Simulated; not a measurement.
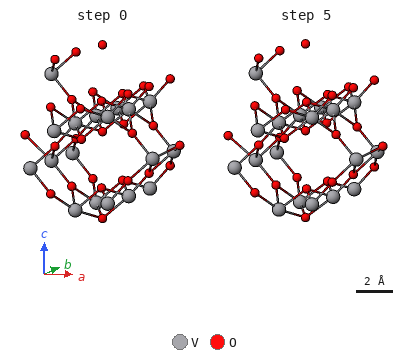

The structure of a crystal of VO₂ (a generated structure, set up in Pnma) before (left) and after (right) a relaxation, at one scale.

The picture is a ball-and-stick view of the atoms within 5.0 Å of the atom that moves most (axes of the cell of the calculation), seen slightly off an axis.

Level of theory: DFT, PBE, plane-wave PAW, default files, scalar-relativistic, frozen cores.

The input:
```yaml
crystal:
  lattice:
    - [9.5135668019, 0.0, 0.0]
    - [0.0, 2.9685570532, 0.0]
    - [0.0, 0.0, 4.9543494847]
  atoms:
    - { symbol: V, position: [0.1390973074, 0.25, 0.0767755523], spin: 1.0 }
    - { symbol: V, position: [0.8609026926, 0.75, 0.9232244477], spin: 1.0 }
    - { symbol: V, position: [0.3609026926, 0.75, 0.5767755523], spin: 1.0 }
    - { symbol: V, position: [0.6390973074, 0.25, 0.4232244477], spin: 1.0 }
    - { symbol: O, position: [0.7702608775, 0.25, 0.1440126076] }
    - { symbol: O, position: [0.2297391225, 0.75, 0.8559873924] }
    - { symbol: O, position: [0.7297391225, 0.75, 0.6440126076] }
    - { symbol: O, position: [0.2702608775, 0.25, 0.3559873924] }
    - { symbol: O, position: [0.9690037501, 0.25, 0.7987313311] }
    - { symbol: O, position: [0.0309962499, 0.75, 0.2012686688] }
    - { symbol: O, position: [0.5309962499, 0.75, 0.2987313312] }
    - { symbol: O, position: [0.4690037501, 0.25, 0.7012686689] }
magnetization:
  spin_polarized: true
kpoints:
  mp_grid: { grid: [4, 12, 8] }
scf:
  occupations: { method: fermi_dirac, width: 0.05 }
hamiltonian:
  xc: pbe
  pseudopotentials: { kind: paw, frozen_core: stored }
output:
  forces: true
  stress: true
  populations: true
  efg: { quadrupole_moments_barn: { V: -0.052, O: -0.02558 } }
relax:
  f_tol: 0.02
  max_steps: 60
```

Launched with:
```bash
dft run input.yaml --threads 4 --pin off --max-ram 8192MiB --backend cpu --events-out ev --progress --plain --runs-dir out
```

Q: Describe what moved and what it gained.

A: The energy falls by 6.1 meV per atom in 5 geometry steps. The largest force component goes from 0.45 to 0.0052 eV/Å. The largest moves, 0.082 Å, are those of O9, O10, O11 and O12. O9 goes along [−2 0 3]. Largest moves by element: O 0.082 Å, V 0.043 Å. The lattice vectors keep their values. Near-neighbour distances that change, for instance: V1–O10 1.908 → 1.880 Å, V1–O8 1.863 → 1.836 Å, V1–O9 2.125 → 2.131 Å, V1–O6 2.035 → 2.040 Å. Among the angles between lasting bonds that change: O8–V1–O9 172.5° → 169.8°, O10–V1–O10 102.1° → 104.3°, V1–O10–V1 102.1° → 104.3°. The space group stays Pnma (No. 62).

Cost: the run behind this (12 atoms in its input) needed 53 s of wall time on 4 threads of AMD EPYC 9R45 (Zen 5), with a peak memory of 1.8 GiB. The host was shared, so the time is rough. The program was a development build.
